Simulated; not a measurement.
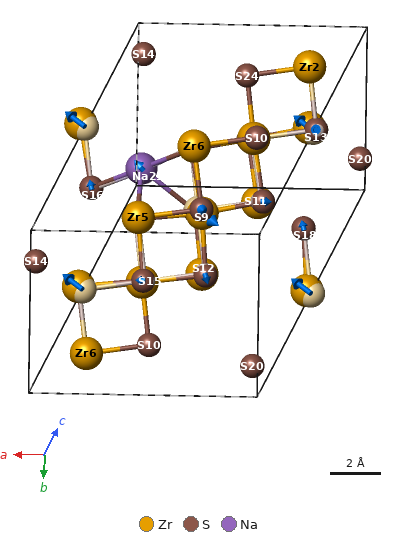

A relaxation of a defect cell of composition NaZr₈S₁₆ (cell charge +1). The starting structure is drawn faded, the final one solid; blue arrows show the displacements, magnified 5 times.

Style: ball-and-stick. Shown: the cell of the calculation (origin shifted), from a free direction.

Case: Na interstitial, charge +1, atoms relaxed.

Level of theory: DFT PBE, scalar-relativistic, plane waves, PAW. (plane-wave cutoff 420 eV; k-point mesh 2 × 2 × 2; occupations gaussian; smearing width 0.02 eV; mesh shifted by (0.5, 0.5, 0.5); no spin polarisation; atoms relaxed in a fixed cell; force threshold 0.02 eV/Å; at most 60 steps)

Q: Describe the change and its energy.

A: The largest move is that of a Zr atom, 0.25 Å along [−1 1 0]. Largest moves by element: Zr 0.25 Å, Na 0.12 Å, S 0.10 Å. The lattice vectors keep their values. Some distances before and after: Na–Zr 3.298 → 3.628 Å, Na–S 2.993 → 2.869 Å, Na–S 2.753 → 2.868 Å, S–Zr 2.574 → 2.636 Å. Bond angles that change, for instance: S–Zr–S 180.0° → 171.6°, Zr–S–Na 74.4° → 82.4°, Zr–S–Na 74.9° → 82.1°. Over 4 geometry steps the energy falls by 0.188 eV per cell of the calculation. The largest force component goes from 0.99 to 0.0056 eV/Å.

Limits of the set-up: the cell is charged, on a uniform background, and energies carry no finite-size correction.

Time and hardware: a run of the PBE relaxation behind this (25 atoms in its input) took 52 s of wall time on 4 threads of Intel Xeon Platinum 8259CL (Skylake/Cascade Lake), with a peak memory of 1.8 GiB. Launch command: `dft run input.yaml --threads 4 --pin off --max-ram 8192MiB --backend cpu --events-out ev --progress --plain --runs-dir out`. The host was shared, and the program was a development build.
